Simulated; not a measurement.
TiO2

The calculation's input:

```
crystal:
  lattice:
    - [-4.3485936917, 4.3485936917, 1.8812270792]
    - [4.3485936917, -4.3485936917, 1.8812270792]
    - [4.3485936917, 4.3485936917, -1.8812270792]
  atoms:
    - { symbol: Ti, position: [0.291154699, 0.0014884695, 0.2926431685] }
    - { symbol: Ti, position: [0.0014884695, 0.708845301, 0.7103337705] }
    - { symbol: Ti, position: [0.9985115305, 0.291154699, 0.2896662295] }
    - { symbol: Ti, position: [0.708845301, 0.9985115305, 0.7073568315] }
    - { symbol: O, position: [0.4994074301, 0.1512441269, 0.650651557] }
    - { symbol: O, position: [0.1605493403, 0.8403038423, 0.0008531826] }
    - { symbol: O, position: [0.1512441269, 0.5005925699, 0.6518366967] }
    - { symbol: O, position: [0.1596961577, 0.1605493403, 0.320245498] }
    - { symbol: O, position: [0.8403038423, 0.8394506597, 0.679754502] }
    - { symbol: O, position: [0.8487558731, 0.4994074301, 0.3481633033] }
    - { symbol: O, position: [0.8394506597, 0.1596961577, 0.9991468174] }
    - { symbol: O, position: [0.5005925699, 0.8487558731, 0.349348443] }
kpoints:
  mp_grid: { grid: [8, 8, 8] }
  band_path:
    path:
      - [[0.0, 0.0, 0.0], [-0.5, 0.5, -4.172421569944e-18], [-0.5, 0.5, 0.5], [0.0, 0.0, 0.0], [-0.2967869558052, -0.2967869558052, 0.2967869558052]]
      - [[-0.7032130441948, 0.2967869558052, 0.7032130441948], [-0.5, 0.5, 0.5]]
      - [[-0.5, 0.5, -4.172421569944e-18], [-0.75, 0.25, 0.25], [-0.5, -1.093195250518e-18, 0.5], [0.0, 0.0, 0.0]]
    npoints: 10
hamiltonian:
  xc: pbe
scf:
  occupations: { method: fermi_dirac, width: 0.02 }
  n_extra_bands: 7
output:
  forces: true
  stress: true
  eigenvalues: true
  write_density: true
  write_potential: true
  elf: true
  volumetric_format: npy
```

Below, planes, directions and counts refer to the conventional cell (a = 8.70 Å, b = 8.70 Å, c = 3.76 Å, α = 90.00°, β = 90.00°, γ = 90.00°).

Space group I4/m; a structure from a database of computed crystals, not necessarily the ambient phase; started from the database structure prototype, which need not be the ambient phase; computed pressure about 5 GPa in this cell; computed without spin polarisation.

The calculation used DFT, PBE, plane waves, PAW.

Question: Predict the valence pseudo-density and electron localisation function between the atoms.

Answer: Ti–O (1.95 Å): ρ at the midpoint is about 0.72 e/Å³; the ELF peaks at about 0.80 in the valence shell of O, 0.6 Å from its nucleus, and is about 0.20 at the midpoint: no shared electron pair shows on this line.

Question: Metal or insulator at this level of theory?

Answer: It is gapped, with a Kohn–Sham gap of 1.7 eV on the k-point mesh, an upper bound to the gap of this method.

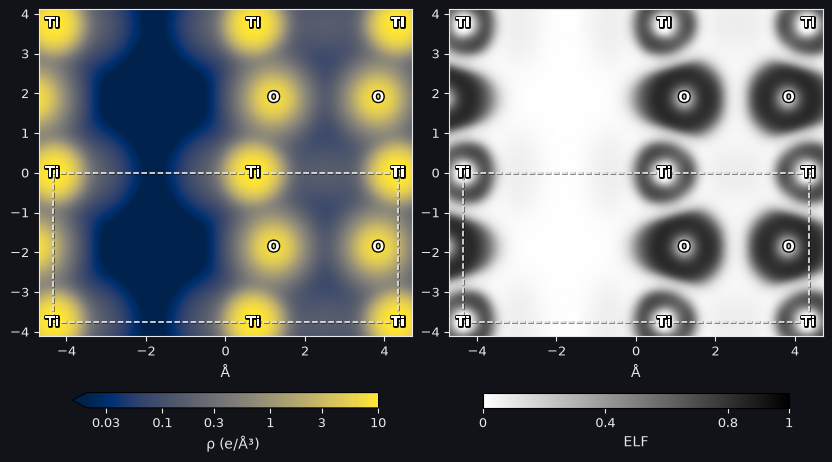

Computed valence pseudo-density and electron localisation function on the (100) plane of the conventional cell, in this order. 

Cost: the PBE band structure behind this (12 atoms in its input) took 4.8 s of wall time on one NVIDIA H100 GPU, with 2 threads of AMD EPYC 7R13 (Zen 3). The host was shared with other jobs. The program was a development build.
